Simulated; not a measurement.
System: KClO₃, space group R3m (No. 160).

The given structure:
```cif
data_structure
_symmetry_space_group_name_H-M 'P 1'
_symmetry_Int_Tables_number 1
_cell_length_a 4.5351
_cell_length_b 4.5351
_cell_length_c 4.5351
_cell_angle_alpha 80.476
_cell_angle_beta 80.476
_cell_angle_gamma 80.476
_cell_volume 89.80
loop_
_atom_site_label
_atom_site_type_symbol
_atom_site_fract_x
_atom_site_fract_y
_atom_site_fract_z
_atom_site_occupancy
K1 K 0.01442 0.01442 0.01442 1
Cl1 Cl 0.51212 0.51212 0.51212 1
O1 O 0.58771 0.58771 0.17304 1
O2 O 0.17304 0.58771 0.58771 1
O3 O 0.58771 0.17304 0.58771 1
```

Calculation: volume and cell lengths of one structure relaxed by several density functionals; plane waves with PAW datasets, Γ-centred k mesh. All runs: no spin polarisation.

- occupations: Gaussian
- smearing width: 0.02 eV

The space group named is that of the starting cell.

Describe the result: the volume by functional. The cases: PBE+D3(BJ); LDA; PBE.

LDA gives 14.48 Å³/atom, PBE+D3(BJ) 16.71 Å³/atom and PBE 18.25 Å³/atom.

```tsv
functional	volume (Å³/atom)	gap on the k mesh (eV)
PBE+D3(BJ)	16.71	5.009
LDA	14.48	4.659
PBE	18.25	5.207
```

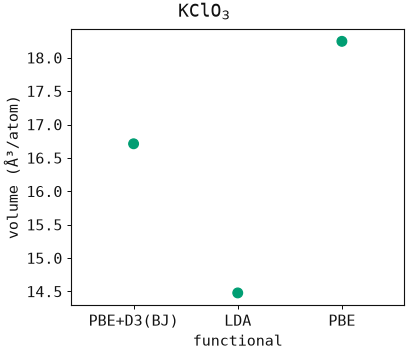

Wall time of the runs with 5 atoms in the input, where recorded: PBE+D3(BJ) cell relaxation, 39 s; PBE cell relaxation, 41 s; LDA cell relaxation, 57 s. They ran on one thread of Intel Xeon 6975P-C (Granite Rapids). The times give a sense of scale, and aren't a controlled comparison. The hosts were shared, and the program was a development build.
